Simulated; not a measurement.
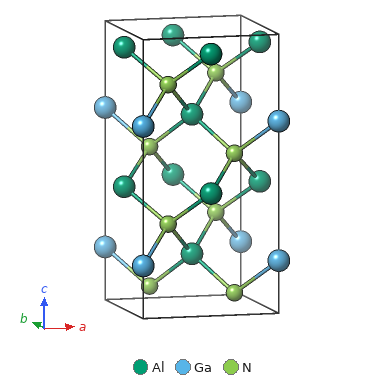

System: Al₃GaN₄, space group P-43m (No. 215). The picture shows the cell.

The given structure:
```xyz
16
Lattice="0.0000 -4.4012 0.0000 0.0000 0.0000 -4.4012 8.8025 0.0000 0.0000" Properties=species:S:1:pos:R:3 pbc="T T T"
Al    8.2646   -2.2006   -4.4012
Al    3.8634   -2.2006   -4.4012
Al    8.2646   -4.4012   -2.2006
Al    3.8634   -4.4012   -2.2006
Al    1.6628   -2.2006   -2.2006
Al    6.0640   -2.2006   -2.2006
Ga    1.6628   -4.4012   -4.4012
Ga    6.0640   -4.4012   -4.4012
N     0.5381   -1.1247   -3.2765
N     4.9393   -1.1247   -3.2765
N     0.5381   -3.2765   -1.1247
N     4.9393   -3.2765   -1.1247
N     7.1887   -1.1247   -1.1247
N     2.7875   -1.1247   -1.1247
N     7.1887   -3.2765   -3.2765
N     2.7875   -3.2765   -3.2765
```

Method: rigid opening of a crystal across a plane by lengthening cell vector c along the normal, one cut a cell, unrelaxed, by plane-wave density functional theory with PAW datasets, free energies less that of the undisturbed cell; scalar-relativistic. Level: r2SCAN, no spin polarisation.

- wave cutoff: 500 eV
- k mesh: 5×5×3
- occupations: Gaussian
- smearing width: 0.05 eV
- k shift: (0, 0, 0) (mesh steps)
- start: relaxed
- height of the cut: 0 (fraction of cell vector c)

Describe the result: the separation energy, traction and gap on the k mesh against opening. The opening takes the values −0.30, −0.15, 0.00, 0.25, 0.50, 0.75, 1.00, 1.50, 2.00, 3.00, 4.50, 6.00 Å.

The energy levels off at about 12200 mJ/m², the work of separating the two rigid halves, or 6090 mJ/m² for each new face on average. The energy rises on both sides of the starting structure, which is therefore the lowest of these points. The separation energy is 1129.3 mJ/m² at opening −0.30 Å and 12171.0 mJ/m² at 6.00 Å; the lowest computed point is at opening 0.00 Å (0.0 mJ/m²), in a single well. The traction goes from −76 GPa at opening −0.30 Å to 0 GPa at 6.00 Å, not monotonically, with a high of 87 GPa at 0.75 Å.

| opening (Å) | separation energy (mJ/m²) | traction (GPa) | gap on the k mesh (eV) |
| --- | --- | --- | --- |
| −0.30 | 1129.3 | −76 | 3.539 |
| −0.15 | 276.6 | −37 | 3.803 |
| 0.00 | 0.0 | 0 | 4.007 |
| 0.25 | 668.8 | 50 | 2.979 |
| 0.50 | 2337.4 | 80 | 1.302 |
| 0.75 | 4476.3 | 87 | 0.000 |
| 1.00 | 6550.9 | 77 | 0.000 |
| 1.50 | 9510.2 | 42 | 0.000 |
| 2.00 | 10990.1 | 19 | 0.000 |
| 3.00 | 11859.0 | 4 | 0.000 |
| 4.50 | 12106.1 | 1 | 0.000 |
| 6.00 | 12171.0 | 0 | 0.000 |

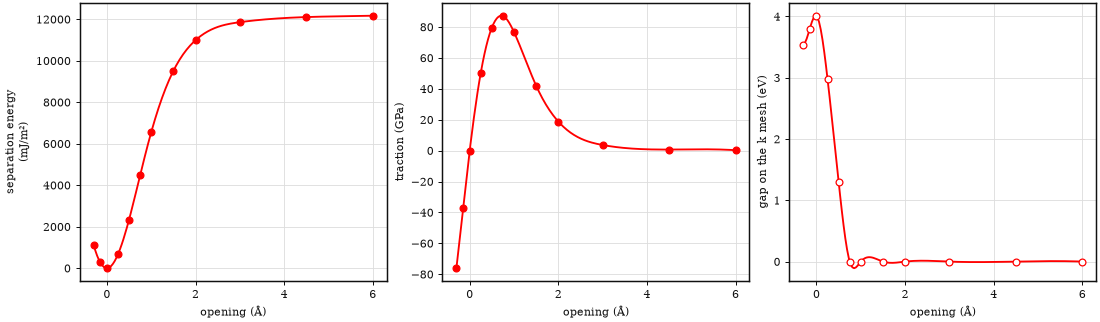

Keep in mind: gap closes along the scan on a mesh chosen for the insulator; no spin polarisation, a magnetic state may lie lower; odd k mesh can miss points on the zone edge.

Time and hardware: 12 of the runs behind this (r2SCAN single point; inputs of 16 atoms) needed 19 to 56 s of wall time each (median 28 s), on 2 threads of Arm Neoverse V2. Launch command: `dft run input.yaml --threads 2 --pin off --max-ram 5120MiB --backend cpu --events-out ev --progress --plain --runs-dir out`. The hosts were shared, so the times are rough. The program was a development build.
